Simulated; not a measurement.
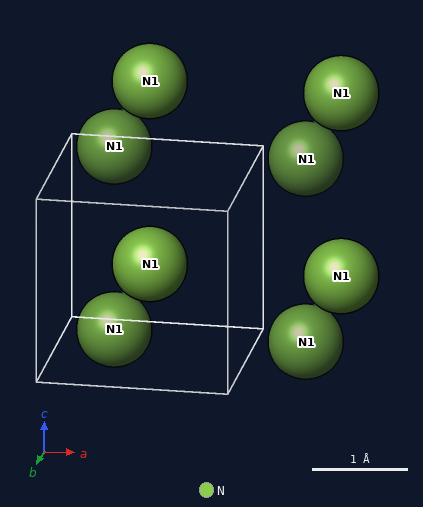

The starting point is a symmetric starting cell of N (made from another compound by putting N in place of As). The picture is a ball-and-stick view of the cell of the calculation, repeated 2 × 2 × 2 with one cell outlined, seen from a free direction.

These are results of an electronic-structure code, DFT PBEsol, scalar-relativistic, plane waves, PAW, not measurements. Set-up: plane-wave cutoff 420 eV; k-point mesh 20 × 20 × 20; occupations gaussian; smearing width 0.1 eV; no spin polarisation.

Change: All lengths are scaled by +3.0 % (volume +9.3 %), the atoms keeping their fractional coordinates. No relaxation follows. The starting cell wasn't computed here and needn't be at equilibrium, so the pressure needn't be due to the change alone.

Input file:
```yaml
crystal:
  lattice:
    - [2.1112970313, 0.0, 0.0]
    - [0.0, 2.1112970313, 0.0]
    - [0.0, 0.0, 2.1112970313]
  atoms:
    - { symbol: "N", position: [0.5, 0.5, 0.5] }
basis:
  ecutwfc: 420
kpoints:
  mp_grid: { grid: [20, 20, 20] }
hamiltonian:
  xc: pbesol
scf:
  occupations: { method: gaussian, width: 0.1 }
output:
  forces: true
  stress: true
  eigenvalues: true
  populations: true
```

Launched with:
```bash
dft run input.yaml --threads 1 --pin off --max-ram 1331MiB --backend cpu --events-out ev --progress --plain --runs-dir out
```

What is the effect?

The space group stays Pm-3m (No. 221). The pressure is −45.1 GPa (not all of it need come from the change, since the unchanged cell can be under pressure at this level too). All forces vanish by symmetry.

The changed structure in the same view:

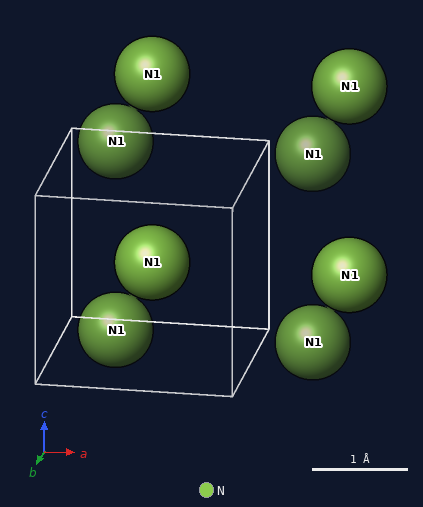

Timing: the PBEsol single point behind this took 4.9 s of wall time on one thread (processor not recorded). The program was a development build.
